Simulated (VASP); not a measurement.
Optical-spectrum calculation of GaSe (part 1 of 4)

The run: optical-spectrum calculation of GaSe (P6₃/mmc, 8 atoms in the cell). Method and program: Kohn-Sham DFT of a periodic cell, PBE, VASP PAW PBE potentials, recommended, no spin polarisation (VASP 6.6.1).

The structure derives from an entry of the Crystallography Open Database.

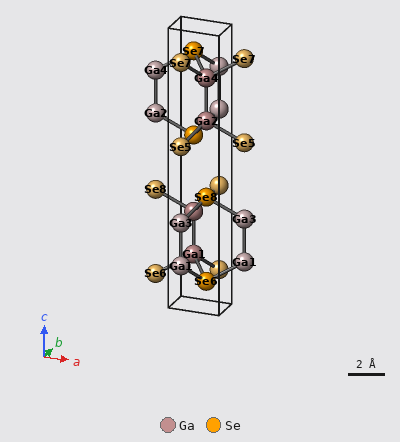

Fig. 1: The input geometry (ball-and-stick view of the cell of the calculation, seen slightly off an axis; neighbours outside the cell are drawn fainter; atoms are numbered from 1 in the order of the input).

**INCAR**
```
  PREC = Accurate
  ENCUT = 520
  EDIFF = 1E-7
  ISMEAR = 0
  SIGMA = 0.03
  LREAL = False
  LASPH = True
  NELM = 80
  ALGO = Normal
  ISIF = 2
  LWAVE = False
  LCHARG = False
  GGA = PE
  LOPTICS = True
  NBANDS = 86
  NEDOS = 1000
  CSHIFT = 0.1
  KPAR = 4
```

**KPOINTS**
```
regular mesh
0
Gamma
  12 12 2
```

**POSCAR**
```
GaSe                                    
1.0
    3.7709714895     -0.0000000000      0.0000000000
   -1.8854857447      3.2657571068     -0.0000000000
    0.0000000000      0.0000000000     15.9666906441
  Ga              Se            
     4     4
Direct
     0.3333333332999970    0.6666666667000030    0.1734622962948735
     0.6666666667000030    0.3333333332999970    0.6734622962948734
     0.3333333332999970    0.6666666667000030    0.3265377037051265
     0.6666666667000030    0.3333333332999970    0.8265377037051266
     0.3333333332999970    0.6666666667000030    0.5995067271578944
     0.6666666667000030    0.3333333332999970    0.0995067271578945
     0.3333333332999970    0.6666666667000030    0.9004932728421056
     0.6666666667000030    0.3333333332999970    0.4004932728421055
```

Command:
```bash
cat potpaw_PBE.64/Ga_d/POTCAR potpaw_PBE.64/Se/POTCAR > POTCAR
mpirun -np 4 vasp_std > vasp.out
```

**OSZICAR**
```
N       E                     dE             d eps       ncg     rms          rms(c)
DAV:   1     0.768992032988E+03    0.76899E+03   -0.27961E+04  8144   0.124E+03
DAV:   2     0.124898201621E+03   -0.64409E+03   -0.55139E+03  6536   0.420E+02
DAV:   3    -0.204340379206E+02   -0.14533E+03   -0.13935E+03  7900   0.128E+02
DAV:   4    -0.304820330353E+02   -0.10048E+02   -0.99477E+01  7624   0.341E+01
DAV:   5    -0.307253210228E+02   -0.24329E+00   -0.24314E+00  8664   0.557E+00    0.740E+00
DAV:   6    -0.302946098580E+02    0.43071E+00   -0.30655E-01  9924   0.704E+00    0.454E+00
DAV:   7    -0.302296745717E+02    0.64935E-01   -0.34177E-01  7420   0.197E+00    0.779E-01
DAV:   8    -0.302333778381E+02   -0.37033E-02   -0.51631E-02  8090   0.115E+00    0.420E-01
DAV:   9    -0.302352873147E+02   -0.19095E-02   -0.70158E-03  7396   0.431E-01    0.170E-01
DAV:  10    -0.302352876109E+02   -0.29615E-06   -0.11574E-03  8290   0.169E-01    0.578E-02
DAV:  11    -0.302354725333E+02   -0.18492E-03   -0.23692E-04  7520   0.470E-02    0.279E-02
DAV:  12    -0.302355027392E+02   -0.30206E-04   -0.28615E-05  7838   0.193E-02    0.164E-02
DAV:  13    -0.302355053702E+02   -0.26310E-05   -0.63431E-06  7640   0.779E-03    0.231E-03
DAV:  14    -0.302355057599E+02   -0.38966E-06   -0.60198E-07  7616   0.291E-03    0.812E-04
DAV:  15    -0.302355059133E+02   -0.15347E-06   -0.16862E-07  6804   0.128E-03    0.650E-04
DAV:  16    -0.302355058717E+02    0.41633E-07   -0.19285E-08  5598   0.563E-04
   1 F= -.30235506E+02 E0= -.30235506E+02  d E =-.233084E-14
 imaginary and real dielectric function
```

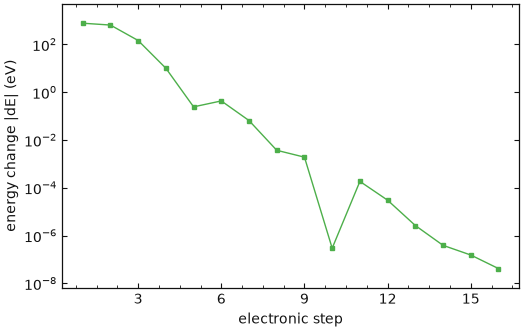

Fig. 2: Convergence of the self-consistent field: energy change |dE| against the electronic step. It takes 16 electronic steps.

**Parts of OUTCAR**
```
PREC = Accurate
   ENCUT = 520
   EDIFF = 1E-7
   ISMEAR = 0
   LREAL = False
   LASPH = True
   NELM = 80
   ISIF = 2
   GGA = PE

 ion  position               nearest neighbor table
   1  0.333  0.667  0.173-   3 2.44   6 2.48   6 2.48   6 2.48
   2  0.667  0.333  0.673-   4 2.44   5 2.48   5 2.48   5 2.48
   3  0.333  0.667  0.327-   1 2.44   8 2.48   8 2.48   8 2.48
   4  0.667  0.333  0.827-   2 2.44   7 2.48   7 2.48   7 2.48
   5  0.333  0.667  0.600-   2 2.48   2 2.48   2 2.48
   6  0.667  0.333  0.100-   1 2.48   1 2.48   1 2.48
   7  0.333  0.667  0.900-   4 2.48   4 2.48   4 2.48
   8  0.667  0.333  0.400-   3 2.48   3 2.48   3 2.48

  LATTYP: Found a hexagonal cell.
 ALAT       =     3.7709714895
 C/A-ratio  =     4.2341053727

  Lattice vectors:

 A1 = (   3.7709714895,   0.0000000000,   0.0000000000)
 A2 = (  -1.8854857447,   3.2657571068,   0.0000000000)
 A3 = (   0.0000000000,   0.0000000000,  15.9666906441)

Analysis of symmetry for initial positions (statically):
=====================================================================
 Subroutine PRICEL returns:
 Original cell was already a primitive cell.

 Routine SETGRP: Setting up the symmetry group for a
 hexagonal supercell.

 Subroutine GETGRP returns: Found 24 space group operations
 (whereof 12 operations were pure point group operations)
 out of a pool of 24 trial point group operations.

The static configuration has the point symmetry D_3d.
 The point group associated with its full space group is D_6h.

Analysis of symmetry for dynamics (positions and initial velocities):
=====================================================================
 Subroutine PRICEL returns:
 Original cell was already a primitive cell.

 Routine SETGRP: Setting up the symmetry group for a
 hexagonal supercell.

 Subroutine GETGRP returns: Found 24 space group operations
 (whereof 12 operations were pure point group operations)
 out of a pool of 24 trial point group operations.

The dynamic configuration has the point symmetry D_3d.
 The point group associated with its full space group is D_6h.

 Subroutine INISYM returns: Found 24 space group operations
 (whereof 12 operations are pure point group operations),
 and found     1 'primitive' translations

----------------------------------------------------------------------------------------

                                     Primitive cell

  volume of cell :     196.6310

  direct lattice vectors                    reciprocal lattice vectors
     3.770971489  0.000000000  0.000000000     0.265183654  0.153103854  0.000000000
    -1.885485745  3.265757107  0.000000000     0.000000000  0.306207708  0.000000000
     0.000000000  0.000000000 15.966690644     0.000000000  0.000000000  0.062630386

  length of vectors
     3.770971489  3.770971489 15.966690644     0.306207708  0.306207708  0.062630386

  position of ions in fractional coordinates (direct lattice)
     0.333333333  0.666666667  0.173462296
     0.666666667  0.333333333  0.673462296
     0.333333333  0.666666667  0.326537704
     0.666666667  0.333333333  0.826537704
     0.333333333  0.666666667  0.599506727
     0.666666667  0.333333333  0.099506727
     0.333333333  0.666666667  0.900493273
     0.666666667  0.333333333  0.400493273

  ion indices of the primitive-cell ions
   primitive index   ion index
                 1           1
                 2           2
                 3           3
                 4           4
                 5           5
                 6           6
                 7           7
                 8           8

----------------------------------------------------------------------------------------

 KPOINTS: regular mesh

Automatic generation of k-mesh.
 Grid dimensions read from file:
 generate k-points for:   12   12    2

 Generating k-lattice:

  Cartesian coordinates                     Fractional coordinates (reciprocal lattice)
     0.022098638  0.012758655  0.000000000     0.083333333  0.000000000  0.000000000
     0.000000000  0.025517309  0.000000000     0.000000000  0.083333333  0.000000000
     0.000000000  0.000000000  0.031315193     0.000000000  0.000000000  0.500000000

  Length of vectors
     0.025517309  0.025517309  0.031315193

  Shift w.r.t. Gamma in fractional coordinates (k-lattice)
     0.000000000  0.000000000  0.000000000

 Subroutine IBZKPT returns following result:
 ===========================================

 Found     38 irreducible k-points:

 Following reciprocal coordinates:
            Coordinates               Weight
  0.000000  0.000000  0.000000      1.000000
  0.083333  0.000000  0.000000      6.000000
  0.166667  0.000000  0.000000      6.000000
  0.250000  0.000000  0.000000      6.000000
  0.333333 -0.000000  0.000000      6.000000
  0.416667  0.000000  0.000000      6.000000
  0.500000  0.000000  0.000000      3.000000
  0.083333  0.083333  0.000000      6.000000
  0.166667  0.083333  0.000000     12.000000
  0.250000  0.083333  0.000000     12.000000
  0.333333  0.083333  0.000000     12.000000
  0.416667  0.083333  0.000000     12.000000
  0.166667  0.166667  0.000000      6.000000
  0.250000  0.166667  0.000000     12.000000
  0.333333  0.166667  0.000000     12.000000
  0.416667  0.166667  0.000000      6.000000
  0.250000  0.250000  0.000000      6.000000
  0.333333  0.250000  0.000000     12.000000
  0.333333  0.333333  0.000000      2.000000
  0.000000  0.000000  0.500000      1.000000
  0.083333  0.000000  0.500000      6.000000
  0.166667  0.000000  0.500000      6.000000
  0.250000  0.000000  0.500000      6.000000
  0.333333 -0.000000  0.500000      6.000000
 [... further k-points ...]
   k-points           NKPTS =     38   k-points in BZ     NKDIM =     38   number of bands    NBANDS=     86
   number of dos      NEDOS =   1000   number of ions     NIONS =      8
   total plane-waves  NPLWV =  94080
   dimension x,y,z NGX =    28 NGY =   28 NGZ =  120
   dimension x,y,z NGXF=    56 NGYF=   56 NGZF=  240
   ions per type =               4   4
   NGX,Y,Z   is equivalent  to a cutoff of  12.34, 12.34, 12.49 a.u.
   NGXF,Y,Z  is equivalent  to a cutoff of  24.69, 24.69, 24.99 a.u.
 SYSTEM =  unknown system
   PREC   = accura    normal or accurate (medium, high low for compatibility)
   ISTART =      0    job   : 0-new  1-cont  2-samecut
   ICHARG =      2    charge: 1-file 2-atom 10-const
   ISPIN  =      1    spin polarized calculation?
   LNONCOLLINEAR =      F non collinear calculations
   LSORBIT =      F    spin-orbit coupling
   LASPH  =      T    aspherical Exc in radial PAW
   ENCUT  =  520.0 eV  38.22 Ry    6.18 a.u.   7.01  7.01 29.69*2*pi/ulx,y,z
   NELM   =     80;   NELMIN=  2; NELMDL= -5     # of ELM steps
   EDIFF  = 0.1E-06   stopping-criterion for ELM
   LREAL  =      F    real-space projection
   EDIFFG = 0.1E-05   stopping-criterion for IOM
   NSW    =      0    number of steps for IOM
   IBRION =     -1    ionic relax: 0-MD 1-quasi-New 2-CG
   NFREE  =      0    steps in history (QN), initial steepest desc. (CG)
   ISIF   =      2    stress and relaxation
   ISYM   =      2    0-nonsym 1-usesym 2-fastsym
   POTIM  = 0.5000    time-step for ionic-motion
   TEBEG  =    0.0;   TEEND  =   0.0 temperature during run
   PSTRESS=    0.0 pullay stress
   NELECT =      76.0000    total number of electrons
   NUPDOWN=      -1.0000    fix difference up-down
   EMIN   =  10.00;   EMAX   =-10.00  energy-range for DOS
   EFERMI =   0.00;   METHOD = LEGACY
   ISMEAR =     0;   SIGMA  =   0.03  broadening in eV -4-tet -1-fermi 0-gaus
   EFERMI_NEDOS =   21; number of points for ismear=-14 and -15
   IALGO  =     38    algorithm
   IMIX   =      4    mixing-type and parameters
     AMIX     =   0.40;   BMIX     =  1.00
     AMIX_MAG =   1.60;   BMIX_MAG =  1.00
  volume/ion in A,a.u.               =      24.58       165.87
  Fermi-wavevector in a.u.,A,eV,Ry     =   1.192510  2.253517 19.348573  1.422080
  Thomas-Fermi vector in A             =   2.328546
   LORBIT       =      0    0 simple, 1 ext, 2 COOP (PROOUT), +10 PAW based schemes
   GGA     = PE    functional components
   LHFCALC =     F    Hartree Fock is set to
   AEXX    =    0.0000 exact exchange contribution
   IVDW    =     0    specifies the selected vdW correction
   LEPSILON=     F    determine dielectric tensor
   LRPA    =     F    only Hartree local field effects (RPA)
 non-spin polarized calculation
 Gauss-broadening in eV      SIGMA  =   0.03
  energy-cutoff  :      520.00
  volume of cell :      196.63
 maximum number of plane-waves:      5334
 NGX is ok and might be reduce to    28
   NGX = 13   NGY = 13   NGZ = 59

 number of electron      76.0000014 magnetization

 Free energy of the ion-electron system (eV)
  ---------------------------------------------------
  ext. energy  EPLUGINS =         0.00000000
  ---------------------------------------------------
  free energy    TOTEN  =       -30.23550587 eV

  energy without entropy =      -30.23550587  energy(sigma->0) =      -30.23550587

 E-fermi :   3.5611     XC(G=0):  -9.2443     alpha+bet : -8.8296

 val. band max:        3.4142639430   @ k =   0.0000   0.0000   0.0000
 cond. band min:       4.2614880851   @ k =   0.0000   0.0000   0.0000
 fundamental gap:      0.8472241422
 Fermi energy:         3.5610821857

 k-point     1 :       0.0000    0.0000    0.0000
  band No.  band energies     occupation
      1     -11.7789      2.00000
      2     -11.7786      2.00000
      3     -11.6578      2.00000
      4     -11.6578      2.00000
      5     -11.6576      2.00000
      6     -11.6576      2.00000
      7     -11.5980      2.00000
      8     -11.5980      2.00000
      9     -11.5979      2.00000
     10     -11.5979      2.00000
     11     -11.5971      2.00000
     12     -11.5971      2.00000
     13     -11.5970      2.00000
     14     -11.5970      2.00000
     15     -11.4441      2.00000
     16     -11.4440      2.00000
     17     -11.4440      2.00000
     18     -11.4440      2.00000
     19     -11.4429      2.00000
     20     -11.4341      2.00000
     21     -10.8293      2.00000
     22     -10.6219      2.00000
     23     -10.6143      2.00000
     24     -10.3917      2.00000
     25      -3.7079      2.00000
     26      -3.3017      2.00000
     27      -1.3510      2.00000
     28      -0.2534      2.00000
     29       1.7605      2.00000
     30       1.9531      2.00000
     31       1.9531      2.00000
     32       2.0735      2.00000
     33       2.0735      2.00000
     34       2.0895      2.00000
     35       2.0895      2.00000
     36       2.2170      2.00000
     37       2.2170      2.00000
     38       3.4143      2.00000
     39       4.2615      0.00000
     40       5.2735      0.00000
     41       5.5337      0.00000
     42       5.6534      0.00000
     43       7.3151      0.00000
     44       7.3151      0.00000
     45       7.4068      0.00000
     46       7.4068      0.00000
     47       8.6694      0.00000
     48       8.6694      0.00000
     49       8.8632      0.00000
     50       8.8632      0.00000

 k-point     2 :       0.0833    0.0000    0.0000
  band No.  band energies     occupation
      1     -11.7793      2.00000
      2     -11.7789      2.00000
      3     -11.6780      2.00000
      4     -11.6750      2.00000
      5     -11.6569      2.00000
      6     -11.6567      2.00000
      7     -11.6205      2.00000
      8     -11.6170      2.00000
      9     -11.5982      2.00000
     10     -11.5982      2.00000
     11     -11.5953      2.00000
     12     -11.5953      2.00000
     13     -11.5951      2.00000
     14     -11.5951      2.00000
     15     -11.4690      2.00000
     16     -11.4646      2.00000
     17     -11.4445      2.00000
     18     -11.4444      2.00000
     19     -11.4086      2.00000
     20     -11.4068      2.00000
     21     -10.7457      2.00000
     22     -10.5471      2.00000
     23     -10.5361      2.00000
     24     -10.3209      2.00000
     25      -3.6574      2.00000
     26      -3.2790      2.00000
     27      -1.3068      2.00000
     28      -0.3637      2.00000
     29       1.2557      2.00000
     30       1.4731      2.00000
     31       1.5415      2.00000
     32       1.7378      2.00000
     33       1.8280      2.00000
     34       1.9618      2.00000
     35       1.9764      2.00000
     36       2.1200      2.00000
     37       2.1318      2.00000
     38       3.3441      2.00000
     39       4.8457      0.00000
     40       5.6089      0.00000
     41       5.9569      0.00000
     42       6.0880      0.00000
     43       6.9978      0.00000
     44       7.1853      0.00000
     45       7.4559      0.00000
     46       7.5262      0.00000
     47       8.3900      0.00000
     48       8.6666      0.00000
     49       8.8822      0.00000
     50       9.0677      0.00000

 k-point     3 :       0.1667    0.0000    0.0000
  band No.  band energies     occupation
      1     -11.7844      2.00000
      2     -11.7826      2.00000
      3     -11.7174      2.00000
      4     -11.7113      2.00000
      5     -11.6688      2.00000
      6     -11.6606      2.00000
      7     -11.6550      2.00000
      8     -11.6548      2.00000
      9     -11.6016      2.00000
     10     -11.6016      2.00000
     11     -11.5900      2.00000
     12     -11.5900      2.00000
     13     -11.5873      2.00000
     14     -11.5872      2.00000
     15     -11.4815      2.00000
     16     -11.4784      2.00000
     17     -11.4459      2.00000
     18     -11.4458      2.00000
     19     -11.3786      2.00000
     20     -11.3786      2.00000
     21     -10.5190      2.00000
     22     -10.3391      2.00000
     23     -10.3208      2.00000
     24     -10.1234      2.00000
     25      -3.5307      2.00000
     26      -3.2485      2.00000
     27      -1.2283      2.00000
     28      -0.8123      2.00000
     29       0.2721      2.00000
     30       0.4650      2.00000
     31       0.5753      2.00000
     32       1.2840      2.00000
     33       1.5249      2.00000
     34       1.6881      2.00000
     35       1.6934      2.00000
     36       1.8722      2.00000
     37       2.2036      2.00000
     38       3.0993      2.00000
     39       5.5651      0.00000
     40       5.8384      0.00000
     41       5.9073      0.00000
     42       6.1647      0.00000
     43       7.2749      0.00000
     44       7.5255      0.00000
     45       7.7492      0.00000
     46       7.7703      0.00000
     47       7.9660      0.00000
     48       8.4315      0.00000
     49       9.4396      0.00000
     50       9.4878      0.00000

 k-point     4 :       0.2500    0.0000    0.0000
  band No.  band energies     occupation
      1     -11.8055      2.00000
      2     -11.8001      2.00000
      3     -11.7404      2.00000
      4     -11.7365      2.00000
      5     -11.7167      2.00000
      6     -11.7073      2.00000
      7     -11.6536      2.00000
      8     -11.6534      2.00000
      9     -11.6064      2.00000
     10     -11.6063      2.00000
     11     -11.5815      2.00000
     12     -11.5815      2.00000
     13     -11.5765      2.00000
     14     -11.5765      2.00000
     15     -11.4883      2.00000
     16     -11.4863      2.00000
     17     -11.4477      2.00000
     18     -11.4476      2.00000
     19     -11.3566      2.00000
     20     -11.3564      2.00000
     21     -10.1944      2.00000
     22     -10.0362      2.00000
     23     -10.0115      2.00000
     24      -9.8382      2.00000
     25      -3.4288      2.00000
     26      -3.3300      2.00000
     27      -1.6070      2.00000
     28      -1.4619      2.00000
     29      -0.6183      2.00000
     30      -0.1600      2.00000
     31      -0.1442      2.00000
     32       1.1519      2.00000
     33       1.1734      2.00000
     34       1.3559      2.00000
     35       1.3661      2.00000
     36       1.5698      2.00000
     37       2.2233      2.00000
     38       2.6246      2.00000
     39       5.1916      0.00000
     40       5.5928      0.00000
     41       5.7186      0.00000
     42       5.7327      0.00000
     43       7.5874      0.00000
     44       7.6347      0.00000
     45       7.8652      0.00000
     46       7.9548      0.00000
     47       8.0307      0.00000
     48       8.3374      0.00000
     49       9.9659      0.00000
     50      10.0198      0.00000
```

Time and hardware: the VASP run behind this (8 atoms in its input) needed 2.9 min (wall time) on 4 MPI ranks of Intel Xeon Platinum 8375C (Ice Lake). The host was shared, so the time is rough.
